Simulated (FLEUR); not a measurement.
# Ag: 5 runs along one coordinate

System: Ag (Fm-3m, 1 atom in the cell).
Method: Kohn-Sham DFT of a periodic cell, Wigner, all-electron, no spin polarisation (FLEUR MaX-R8.1 (patched build s14)).

The 5 runs differ only in the geometry, by an even scaling of the cell at fixed fractional positions. The structure derives from an entry of the Crystallography Open Database.

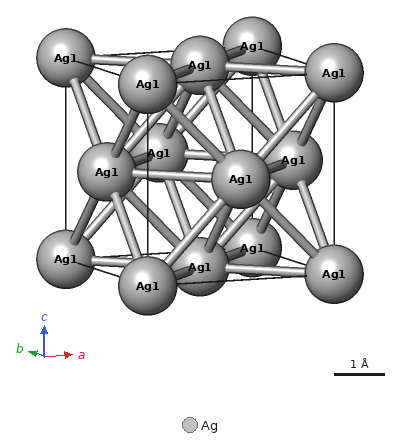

Figure 1. The structure of run 3 (ball-and-stick view of the cell 4 times as large as that of the calculation, set on its symmetry axes, seen slightly off an axis; atoms are numbered from 1 in the order of the input).

## Input of run 3
```
<?xml version="1.0" encoding="UTF-8" standalone="no"?>
<fleurInput fleurInputVersion="0.39">
   <comment>
      Ag                                                                                                  
   </comment>
   <calculationSetup>
      <cutoffs Kmax="3.8" Gmax="11.8" GmaxXC="11.8" numbands="0"/>
      <scfLoop itmax="60" minDistance="0.00001" maxIterBroyd="15" imix="Anderson" alpha="0.05" precondParam="0.0" spinf="2.0"/>
      <coreElectrons ctail="T" frcor="F" kcrel="0" coretail_lmax="0"/>
      <xcFunctional name="wign" relativisticCorrections="F"/>
      <magnetism jspins="1"/>
      <soc l_soc="F" theta="0.0" phi="0.0" spav="F"/>
      <expertModes spex="0" secvar="F"/>
      <geometryOptimization l_f="F" forcealpha="1.0" forcemix="BFGS" epsdisp="0.00001" epsforce="0.00001"/>
      <ldaU l_linMix="F" mixParam="0.05" spinf="1.0"/>
   </calculationSetup>
   <cell>
      <bzIntegration valenceElectrons="19.0" mode="hist" fermiSmearingEnergy="0.00183747">
         <kPointListSelection listName="default-1"/>
         <!-- k-points included here -->
         <xi:include xmlns:xi="http://www.w3.org/2001/XInclude" href="kpts.xml"> </xi:include>
      </bzIntegration>
      <!-- symmetry operations included here -->
      <xi:include xmlns:xi="http://www.w3.org/2001/XInclude" href="sym.xml"> </xi:include>
      <bulkLattice scale="1.0000000000">
         <bravaisMatrix>
            <row-1>    0.0000000000000000     3.8602380410266495     3.8602380410266495</row-1>
            <row-2>    3.8602380410266495     0.0000000000000000     3.8602380410266495</row-2>
            <row-3>    3.8602380410266495     3.8602380410266495     0.0000000000000000</row-3>
         </bravaisMatrix>
      </bulkLattice>
   </cell>
   <atomSpecies>
      <species name="Silver (Ag)" element="Ag" atomicNumber="47">
         <mtSphere radius="2.48" gridPoints="837" logIncrement="0.015"/>
         <atomicCutoffs lmax="10" lnonsphr="8"/>
         <electronConfig flipSpins="F">
            <coreConfig>(1s1/2) (2s1/2) (2p1/2) (2p3/2) (3s1/2) (3p1/2) (3p3/2) (3d3/2) (3d5/2)</coreConfig>
            <valenceConfig>(4s1/2) (4p1/2) (4p3/2) (5s1/2) (4d3/2) (4d5/2)</valenceConfig>
            <stateOccupation state="(5s1/2)" spinUp="0.500000" spinDown="0.500000"/>
         </electronConfig>
         <energyParameters s="5" p="5" d="4" f="4"/>
         <lo type="SCLO" l="0" n="4" eDeriv="0"/>
         <lo type="SCLO" l="1" n="4" eDeriv="0"/>
         <lo type="SCLO" l="1" n="4" eDeriv="1"/>
         <lo type="SCLO" l="2" n="4" eDeriv="2"/>
         <lo type="SCLO" l="3" n="4" eDeriv="2"/>
      </species>
   </atomSpecies>
   <atomGroups>
      <atomGroup species="Silver (Ag)">
         <relPos label="                   1">.0000000000 .0000000000 .0000000000</relPos>
         <force calculate="T" relaxXYZ="TTT"/>
      </atomGroup>
   </atomGroups>
   <output dos="F" band="F" slice="F">
      <checks vchk="F" cdinf="F"/>
      <bandDOS minEnergy="-.5*Htr" maxEnergy="0.5*Htr" sigma="0.015" storeEVData="T"/>
      <vacuumDOS vacdos="F" integ="F" star="F" nstars="0" locx1="0.0" locy1="0.0" locx2="0.0" locy2="0.0" nstm="0" tworkf="0.0"/>
      <unfoldingBand unfoldBand="F" supercellX="1" supercellY="1" supercellZ="1"/>
      <plotting iplot="0" polar="F">
         <plot TwoD="T" vec1="  1.0  0.0  0.0" vec2="  0.0  1.0  0.0" vec3="  0.0  0.0  1.0" zero="  0.0  0.0  0.0" file="plot"/>
      </plotting>
      <chargeDensitySlicing numkpt="0" minEigenval="0.0" maxEigenval="0.0" nnne="0" pallst="F"/>
      <specialOutput eonly="F"/>
      <magneticCircularDichroism mcd="F" energyLo="-10.0" energyUp="0.0"/>
   </output>
  <!-- We include the file relax.xml here to enable relaxations (see documentation) -->
  <xi:include xmlns:xi="http://www.w3.org/2001/XInclude" href="relax.xml"> <xi:fallback/> </xi:include>
</fleurInput>
```

Command:
```bash
inpgen -f crystal.txt -profile fastHighL; fleur
```

Run 4 has the same physical settings and fractional positions; its lattice vectors (Å) are:
```
   0.000000    2.069631    2.069631
   2.069631    0.000000    2.069631
   2.069631    2.069631    0.000000
```

## Results, with one run withheld

```csv
run,volume per atom (Å³),"free energy per atom, from the lowest run given (meV)"
1,16.025,4.29
2,16.366,0.00
3,17.048,7.81
4,17.730,?
5,18.071,52.28
```

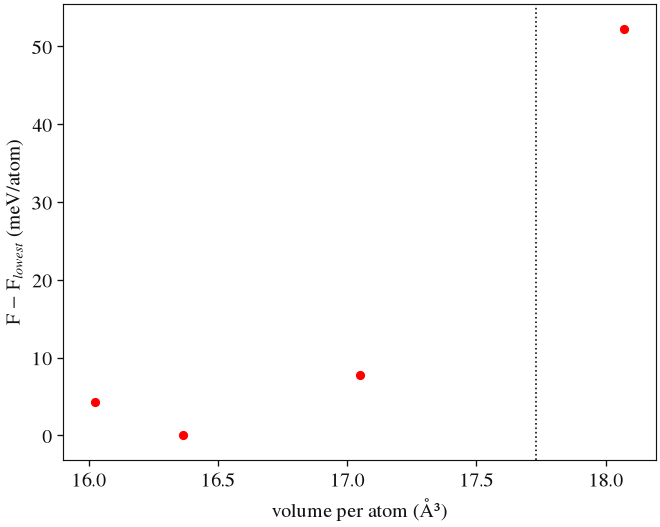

Figure 2. Free energy per atom of the runs given; the dotted line marks run 4.

Estimate the energy of run 4 from the others.

A quadratic polynomial in V^(−2/3) (the Birch–Murnaghan form), fitted to the 4 runs given, misses them by at most 0.05 meV per atom. With x = V^(−2/3) − 0.15216 Å⁻², it reads F = 3.4645 − 2910.5 x + 5.9318e+05 x² (meV per atom). At run 4 it gives 33.64 meV per atom, and the run itself gives 33.84. The fit has its minimum at 16.449 Å³ per atom, where V d²F/dV² gives 123 GPa: the bulk modulus at this level, since symmetry fixes the shape and the positions.

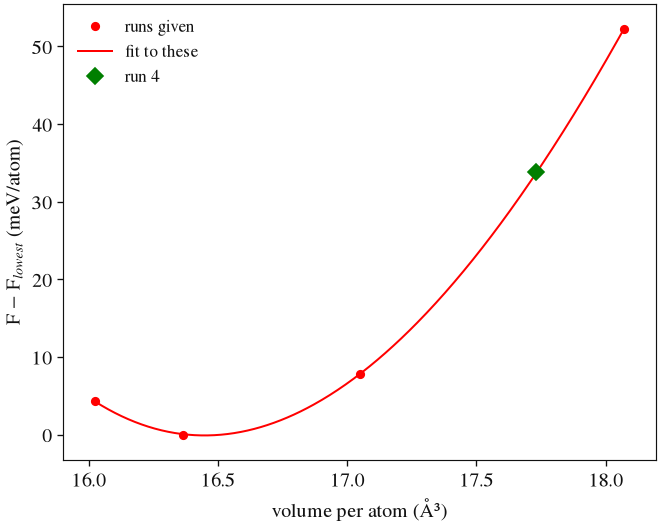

Figure 3. The fit and the withheld run.

## Output (run 4)
```
Welcome to FLEUR        (www.flapw.de)
      MaX-Release 8.1          (www.max-centre.eu)

 ========== k-point set info ==========
 Selected k-point list: default-1
 k-point list type: mesh
 11 x 11 x 11
 Number of k points: 56

 ------------Calculation Setup---------------------------
 Number of OMP-threads    :            1
 Number of basis functions:          152
 Approximate size of matrices (H+S) per k-point:         0.000 GB
 --------------------------------------------------------

 Iteration:     1   Distance:      11.74571409 me/bohr^3

 Iteration:     2   Distance:       9.91636686 me/bohr^3

 Iteration:     3   Distance:       3.69503753 me/bohr^3

 Iteration:     4   Distance:       2.90464651 me/bohr^3

 Iteration:     5   Distance:       1.61580459 me/bohr^3

 Iteration:     6   Distance:       0.19548782 me/bohr^3

 Iteration:     7   Distance:       0.16975283 me/bohr^3

 Iteration:     8   Distance:       0.00250719 me/bohr^3

 Iteration:     9   Distance:       0.00791548 me/bohr^3

 Iteration:    10   Distance:       0.00017509 me/bohr^3

 Iteration:    11   Distance:       0.00016240 me/bohr^3

 Iteration:    12   Distance:       0.00001310 me/bohr^3

 Iteration:    13   Distance:       0.00000019 me/bohr^3

 ********************************************************************
 Run finished successfully
 Stop message:
   all done
 ********************************************************************
```

Time and hardware: 5 timed runs behind this (Wigner equation of state) took 4.7 to 5.3 s of wall time each (median 5 s), on one thread of Intel Xeon Platinum 8581C (Emerald Rapids). The hosts were shared with other jobs.
